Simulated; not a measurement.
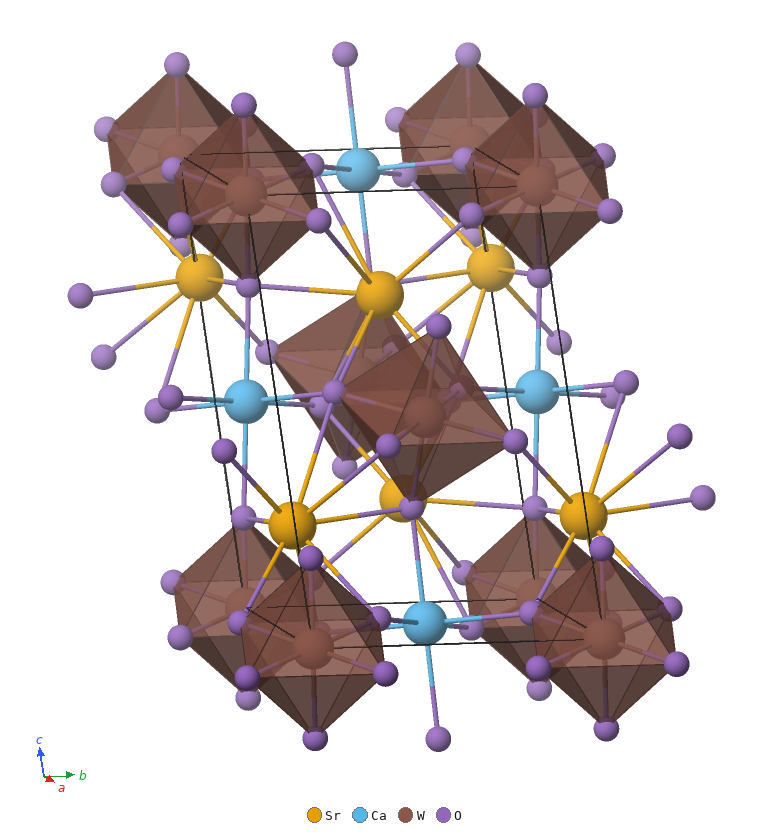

We look at a polyhedral model of the crystal slightly off an axis. The edges of the conventional unit cell are marked. Some atoms of the next cells are drawn as well.

Sr2CaWO6, space group P2_1/c (No. 14), a = 5.761 Å, b = 5.874 Å, c = 10.000 Å, α = 90.00°, β = 125.01°, γ = 90.00°. The structure was taken from a structure listed in the Materials Project. Earlier steps of the study may have refined or changed the cell and positions. It was run through an electronic-structure code as a DFT input.

This one geometry was computed with an electronic-structure code (DFT, plane waves, PAW) at five levels of theory: HSE06, r2SCAN, PBE with spin-orbit coupling, PBE and PBE0. It was relaxed beforehand with r2SCAN.

**Which level gives the highest pressure at this volume, and what does that say about its equilibrium volume?**

Highest: PBE with spin-orbit coupling (3.6 GPa) and PBE (3.7 GPa), which points to the largest equilibrium volume. Lowest, with the smallest volume: HSE06 (-1.0 GPa) and PBE0 (-1.1 GPa). Levels within 0.5 GPa of each other can't be told apart.

**How does the band gap change with the level of theory?**

PBE with spin-orbit coupling: a gap of 3.19 eV, indirect; PBE: a gap of 3.24 eV, indirect; r2SCAN: a gap of 3.59 eV, indirect; HSE06: a gap of 4.65 eV, indirect; PBE0: a gap of 5.41 eV, indirect.

**Collect the results in a table.**

| level | cutoff (eV) | k-mesh of the run's cell | gap (eV) | pressure (GPa) |
| --- | --- | --- | --- | --- |
| HSE06 | 420 | 4×4×2 | 4.65 | -1.0 |
| r2SCAN | 500 | 6×4×4 | 3.59 | 0.0 |
| PBE with spin-orbit coupling | 420 | 6×4×4 | 3.19 | 3.6 |
| PBE | 420 | 6×4×4 | 3.24 | 3.7 |
| PBE0 | 420 | 4×4×2 | 5.41 | -1.1 |

Gaps are taken on the k-mesh or band path of each run.

Cost: 5 timed runs behind this (inputs of 20 atoms) took 12 s to 2.4 min of wall time each (median 24 s), on one NVIDIA H100 GPU, with 2 threads of AMD EPYC 7R13 (Zen 3). For example: PBE band structure, 12 s; r2SCAN single point, 19 s; PBE0 single point, 2.1 min; HSE06 single point, 2.4 min. This isn't a like-for-like benchmark. The hosts were shared, and the program was a development build.
